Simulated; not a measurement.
A series of calculations on CsO

## 1. Relaxation

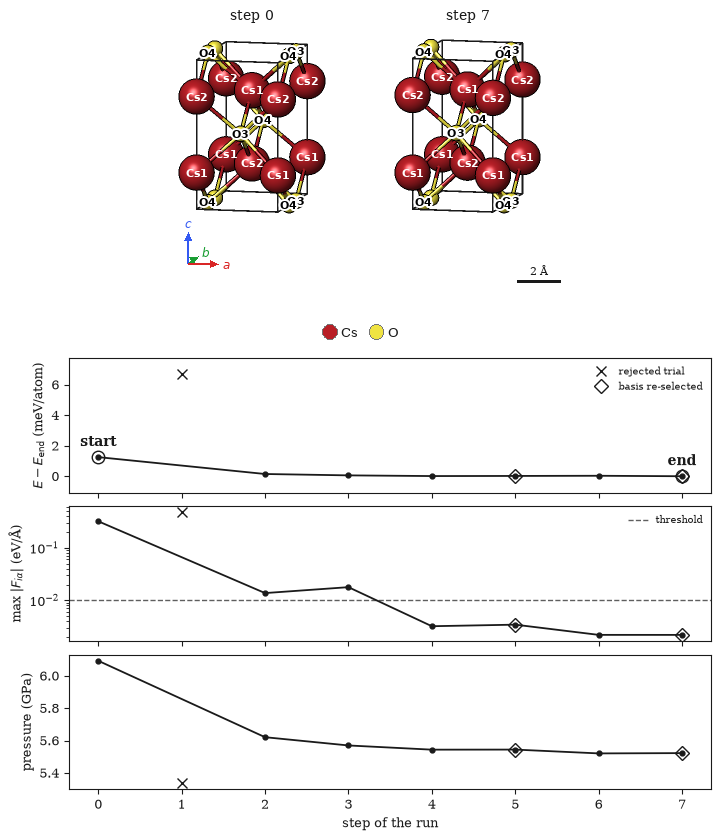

First and last geometry of a relaxation of solid CsO (set up in Immm), with the history of the run. The picture is a ball-and-stick view of the conventional cell (2 times the calculation's cell), seen slightly off an axis. Lengths and directions refer to the drawn axes.

Case: volume × 0.88, shape and atoms relaxed.

Computed with an electronic-structure code, DFT LDA, scalar-relativistic, plane waves, PAW.

The input:
```yaml
crystal:
  lattice:
    - [-1.964204228, 2.9951009615, 3.547296106]
    - [1.964204228, -2.9951009615, 3.547296106]
    - [1.964204228, 2.9951009615, -3.547296106]
  atoms:
    - { symbol: Cs, position: [0.245192904, 0.245192904, 0.0] }
    - { symbol: Cs, position: [0.754807096, 0.754807096, 0.0] }
    - { symbol: O, position: [0.62002179, 0.0, 0.62002179] }
    - { symbol: O, position: [0.37997821, 0.0, 0.37997821] }
basis:
  ecutwfc: 420
kpoints:
  mp_grid: { grid: [8, 8, 8] }
hamiltonian:
  xc: lda
scf:
  occupations: { method: gaussian, width: 0.02 }
output:
  forces: true
  stress: true
  eigenvalues: true
relax:
  adjacent_minimum: "off"
  f_tol: 0.01
  max_steps: 30
  cell: { stress_tol: 0.1, fix: [volume] }
```

Launched with:
```bash
dft run input.yaml --threads 1 --pin off --max-ram 2560MiB --backend cpu --events-out ev --progress --plain --runs-dir out
```

What do the curves and the structures tell?

Answer. It converged. The largest moves relative to the cell, 0.018 Å, are those of Cs1 and Cs2. Cs1 goes along −c. By element the largest moves are Cs 0.018 Å, O 0.005 Å. The drawn cell changes at constant volume: a 3.928 → 3.881 Å (−1.2 %), b 5.990 → 6.003 Å (+0.2 %), c 7.095 → 7.165 Å (+1.0 %). Among the contacts that change: O3–O4 1.438 → 1.451 Å, Cs1–O3 2.765 → 2.774 Å, Cs1–Cs2 3.582 → 3.576 Å. The space group stays Immm (No. 71). After 4 accepted moves (7 points after the start) the energy has fallen by 1.3 meV per atom. Largest force component: 0.32 eV/Å at the start, 0.0022 eV/Å at the end. Pressure: 6.09 GPa at the start and 5.52 GPa at the end. The line search rejected the trial step at point 1 of the run, counted from 0. The SCF was repeated twice at an unchanged geometry on a basis and grid sized afresh for the cell, which shifted the energy by less than 0.05 meV per atom at most.

## 2. Relaxation

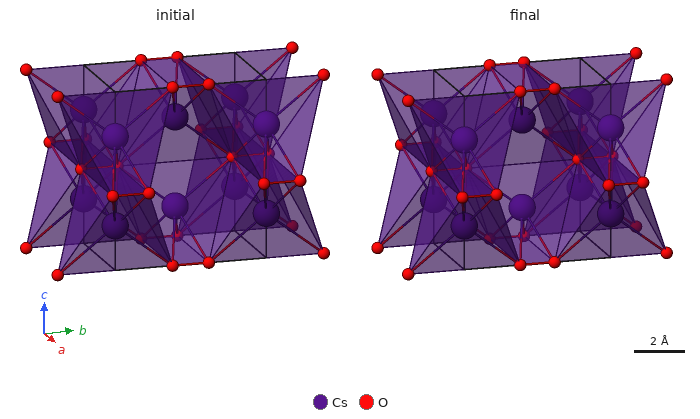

The structure of a crystal of CsO (set up in Immm) (coarse preliminary run) before (left) and after (right) a relaxation, at one scale.

Style: polyhedral. Shown: the conventional cell (2 times the calculation's cell), slightly off an axis. Lengths and directions refer to the drawn axes.

All numbers below come from an electronic-structure code, DFT LDA, scalar-relativistic, plane waves, PAW.

Input
```yaml
crystal:
  lattice:
    - [-2.161, 3.215, 3.7585]
    - [2.161, -3.215, 3.7585]
    - [2.161, 3.215, -3.7585]
  atoms:
    - { symbol: Cs, position: [0.25, 0.25, 0.0] }
    - { symbol: Cs, position: [0.75, 0.75, 0.0] }
    - { symbol: O, position: [0.62, 0.0, 0.62] }
    - { symbol: O, position: [0.38, 0.0, 0.38] }
basis:
  ecutwfc: 420
kpoints:
  mp_grid: { grid: [6, 6, 6] }
hamiltonian:
  xc: lda
scf:
  occupations: { method: gaussian, width: 0.1 }
output:
  forces: true
  stress: true
  eigenvalues: true
relax:
  adjacent_minimum: "off"
  f_tol: 0.05
  max_steps: 80
  cell: { stress_tol: 0.5 }
```

Launched with:
```bash
dft run input.yaml --threads 1 --pin off --max-ram 2560MiB --backend cpu --events-out ev --progress --plain --runs-dir out
```

**What changed between the two?**

The largest moves relative to the cell, 0.016 Å, are those of Cs1, Cs2, O3 and O4. O4 goes along +b. Largest moves by element: O 0.016 Å, Cs 0.016 Å. The volume changes by −8.6 %, with a 4.322 → 4.197 Å (−2.9 %), b 6.430 → 6.227 Å (−3.2 %), c 7.517 → 7.308 Å (−2.8 %). Among the contacts that change: Cs1–O3 2.966 → 2.867 Å, O3–O4 1.543 → 1.462 Å, Cs1–O3 (another image) 3.082 → 3.013 Å. The space group stays Immm (No. 71). Over 4 accepted moves (5 points after the start) the energy falls by 38.1 meV per atom. The largest force component goes from 1.3 to 0.0013 eV/Å. Pressure: −3.79 GPa at the start and −0.24 GPa at the end. The SCF was repeated once at an unchanged geometry on a basis and grid sized afresh for the cell, which shifted the energy by 3.1 meV per atom at most.

## 3. A change

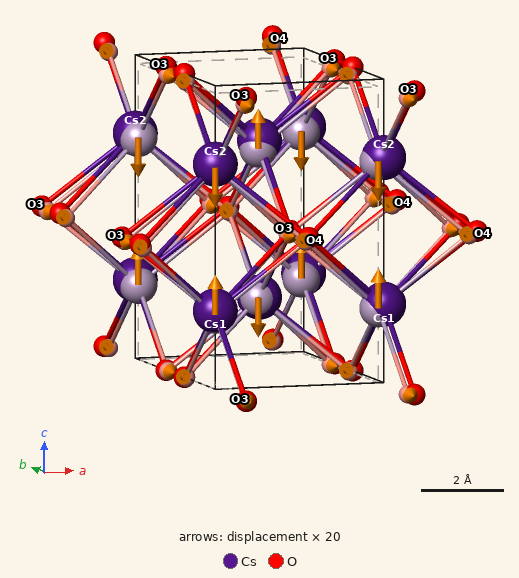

Solid CsO (set up in Immm), drawn pale, and a changed version of it, drawn solid. The orange arrows show how the atoms are displaced (without the part that the change of the cell carries along), magnified 20 times. A ball-and-stick model of the conventional cell (2 times the calculation's cell), seen slightly off an axis. Lengths and directions refer to the drawn axes.

Level of theory: DFT LDA, scalar-relativistic, plane waves, PAW. Settings: plane-wave cutoff 420 eV; k-point mesh 8 × 8 × 8; occupations gaussian; smearing width 0.02 eV; no spin polarisation.

Q: Describe the change and its computed effect.

A: The volume is changed by +10.0 %. The cell's shape and the atoms are relaxed at that volume. The energy rises by 19.8 meV per atom. The pressure goes from 0.0 to −2.3 GPa. The volume changes by +10.0 %, with a 4.188 → 4.324 Å (+3.2 %), b 6.207 → 6.451 Å (+3.9 %), c 7.299 → 7.482 Å (+2.5 %). The largest moves relative to the cell, 0.049 Å, are those of Cs1 and Cs2. Cs1 goes along +c. Largest moves by element: Cs 0.049 Å, O 0.026 Å. Near-neighbour distances before and after: Cs–O 3.002 → 3.155 Å, Cs–O 2.863 → 2.911 Å, O–O 1.461 → 1.467 Å. The space group stays Immm (No. 71).

Wall-clock times with 4 atoms in the input: LDA cell relaxation, 38 s on one thread of Intel Xeon Platinum 8375C (Ice Lake); LDA single point, 50 s on one thread of Arm Neoverse V2; LDA fixed-volume relaxation (2 runs), 52 to 58 s each on one thread of Arm Neoverse V2. Each time covers all that its run computed. The hosts were shared, and the program was a development build.
